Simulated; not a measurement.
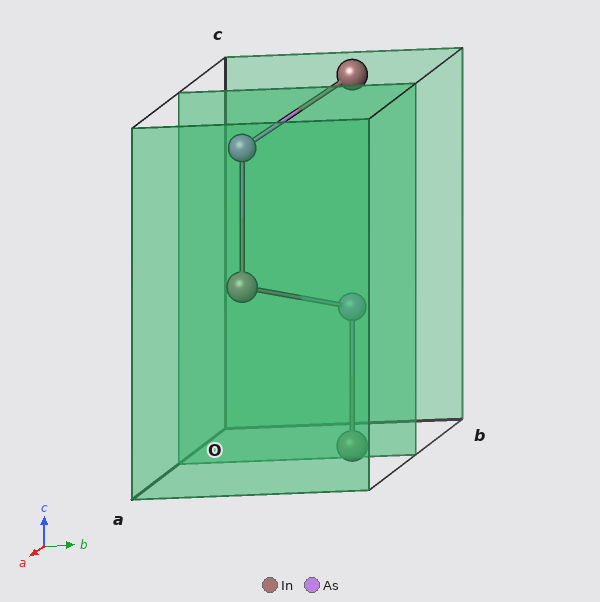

Every member of one family of equally spaced planes, hx + ky + lz = a whole number, that cuts the unit cell is shaded (one member passes through the origin O). Crystal: InAs, the geometry relaxed with the program, DFT PBE, scalar-relativistic, plane waves, PAW; the starting structure was generated, so it need not be a known form of this composition. Symmetry computed with spglib at a tolerance of 0.002 Å; standard conventional cell.

a = 4.365 Å, b = 4.365 Å, c = 7.172 Å, α = 90.00°, β = 90.00°, γ = 120.00°.

> What are the Miller indices?

(2 0 0), in four indices (2 0 −2 0); the opposite sign names the same planes. The member next to the origin meets the axes a at 1/2, b never, c never.

> What is the spacing?

d = 1.890 Å.

> Which atoms of the cell lie in these planes (within 0.03 Å)?

No atom.

> The space group is P6_3mc (No. 186). How many reflections hkl are equivalent to this one (itself included), and does it occur?

6 reflections are equivalent in the Laue class 6/mmm. The space group allows the reflection.

The PBE cell relaxation behind this (4 atoms in its input) took 48 s on one thread of Intel Xeon 6975P-C (Granite Rapids), with a peak memory of 0.58 GiB. Launch command: `dft run input.yaml --threads 1 --pin off --max-ram 2560MiB --backend cpu --events-out ev --progress --plain --runs-dir out`. The host was shared, and the program was a development build.
